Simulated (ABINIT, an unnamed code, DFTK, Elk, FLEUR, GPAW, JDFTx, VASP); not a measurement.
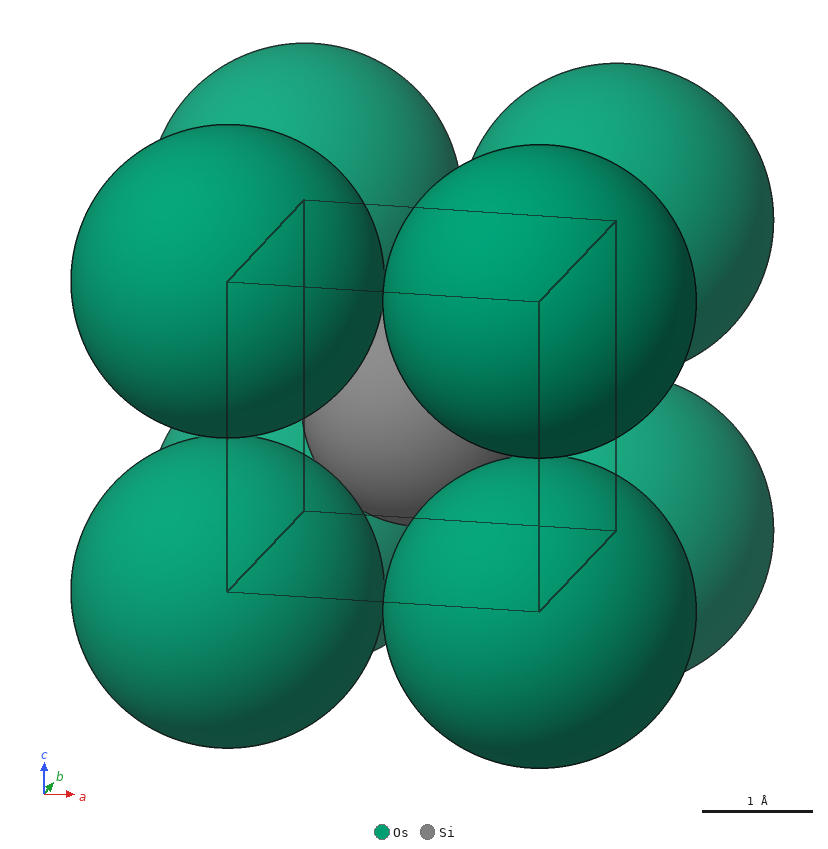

SiOs, caesium chloride (CsCl, B2) type, space group Pm-3m (No. 221), a = 2.938 Å, b = 2.938 Å, c = 2.938 Å, α = 90.00°, β = 90.00°, γ = 90.00° (12.68 Å³/atom). View slightly off an axis, drawn as a space-filling model. Thin lines show the conventional unit cell, with boundary atoms drawn in all their periodic places. The cell is a structure listed in the Materials Project. It needn't be the stable form of this composition.

The cell was scaled uniformly, at fixed shape and fractional positions, in eight programs or potential sets. Alike in all runs: functional PBE; k mesh 9 × 9 × 9 on the run's cell of 2 atoms; occupations fermi-dirac, width 0.05 eV; no spin polarisation; no spin-orbit coupling.

Energies from FLEUR (all-electron):

```tsv
volume (Å³/atom)	E − E(lowest point) (meV/atom)
11.917	87.66
12.170	48.01
12.424	21.06
12.677	5.46
12.931	0.00
13.185	3.52
13.438	14.97
```

**Fit a third-order Birch-Murnaghan equation of state to these points.**

V0 = 12.95 Å³/atom (a0 = 2.959 Å), B0 = 286 GPa and B0′ = 5.0. V0 lies 2.2 % above the volume of the cell as given.

The same fit in all programs:

```tsv
program	V0 (Å³/atom)	a0 (Å)	B0 (GPa)	B0′
FLEUR (all-electron)	12.95	2.959	286	5.0
ABINIT (JTH PAW PBE v2.0)	?	?	?	?
GPAW (PAW data 1.2.1)	12.95	2.959	289	5.0
unnamed-code LAPW (all-electron)	12.95	2.959	286	5.0
DFTK (PseudoDojo 0.4.1 standard)	12.94	2.958	287	5.0
JDFTx (PseudoDojo 0.5 standard)	12.94	2.958	287	5.0
VASP (PBE potentials, release 64 Os, Si)	12.98	2.961	293	5.0
Elk (all-electron)	12.96	2.959	286	5.0
```

**What does ABINIT (JTH PAW PBE v2.0) give?**

V0 = 12.96 Å³/atom, a0 = 2.959 Å, B0 = 291 GPa and B0′ = 4.9. The other rows span 12.94 to 12.98 Å³/atom and 286 to 293 GPa.

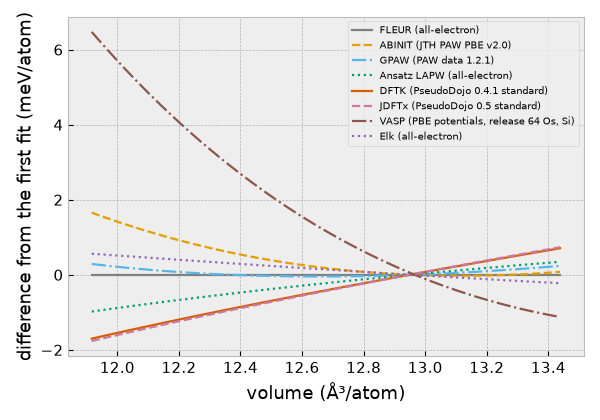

Each fitted curve, counted from its own minimum, less that of FLEUR (all-electron). With one functional throughout, the spread comes from potentials, basis sets and numerical settings; B0′ is uncertain by a few tenths over so narrow a range.

Wall time of the runs with 2 atoms in the input: PBE equation of state in the unnamed code, 80 s on one thread. The hosts were shared with other jobs. The unnamed code was a development build.
